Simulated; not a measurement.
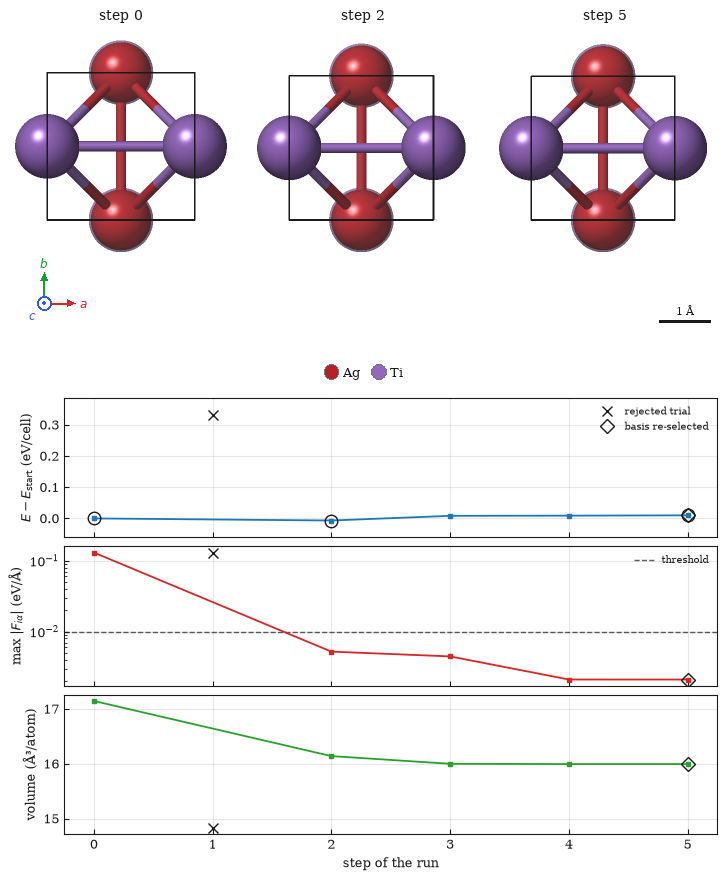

Frames of a relaxation of solid TiAg (set up in P4/nmm), marked on the history of the run. Style: ball-and-stick. Shown: the cell of the calculation, along the c axis.

The run lets cell and atoms move.

Computed with Kohn-Sham DFT of a periodic cell, PBEsol, built-in PAW.

The input:
```yaml
crystal:
  lattice:
    - [2.90381219, 0.0, 0.0]
    - [0.0, 2.90381219, 0.0]
    - [0.0, 0.0, 8.13270293]
  atoms:
    - { symbol: Ag, position: [0.5, 0.0, 0.6267486] }
    - { symbol: Ag, position: [0.0, 0.5, 0.3732514] }
    - { symbol: Ti, position: [0.5, 0.0, 0.116512] }
    - { symbol: Ti, position: [0.0, 0.5, 0.883488] }
hamiltonian:
  xc: pbesol
  pseudopotentials: { kind: paw }
kpoints:
  mp_grid: { grid: [9, 9, 4] }
scf:
  occupations: { method: fermi_dirac, width: 0.05 }
output:
  forces: true
  stress: true
  eigenvalues: true
relax:
  f_tol: 0.01
  max_steps: 40
  cell: { stress_tol: 0.05, p_target: 5.0 }
```

Launched with:
```bash
dft run input.yaml --threads 2 --pin off --max-ram 5632MiB --backend cpu --events-out ev --progress --plain --runs-dir out
```

Q: Describe the path.

A: After 3 accepted moves (5 points after the start) the energy has risen by 9.8 meV per cell of the calculation. With the target pressure of 5 GPa, the enthalpy E + pV changes by −0.134 eV per cell of the calculation. The largest force component goes from 0.13 to 0.0021 eV/Å. The pressure goes from −3.71 to 5.01 GPa. The line search rejected the trial step at point 1 of the run, counted from 0. The SCF was repeated once at an unchanged geometry on a basis and grid sized afresh for the cell, which shifted the energy by 0.9 meV per cell of the calculation at most. The atoms keep their places relative to the cell (all moves are under 0.005 Å). Cell: a = b 2.904 → 2.829 Å (−2.6 %), c 8.133 → 7.991 Å (−1.7 %). Volume −6.7 %. Among the contacts that change: Ag–Ag 2.904 → 2.829 Å, Ti–Ti 2.904 → 2.829 Å, Ag–Ti 2.928 → 2.863 Å, Ti–Ti 2.794 → 2.733 Å. The space group stays P4/nmm (No. 129). The run took 32 s on 2 threads of Arm Neoverse N1, with other jobs on the host, peak memory 0.42 GiB. Energy changes below include the shifts from bases selected anew. From step 0 to 2: volume −5.9 %, energy −6.7 meV per cell of the calculation. From step 2 to 5: volume −0.9 %, energy +16.5 meV per cell of the calculation.
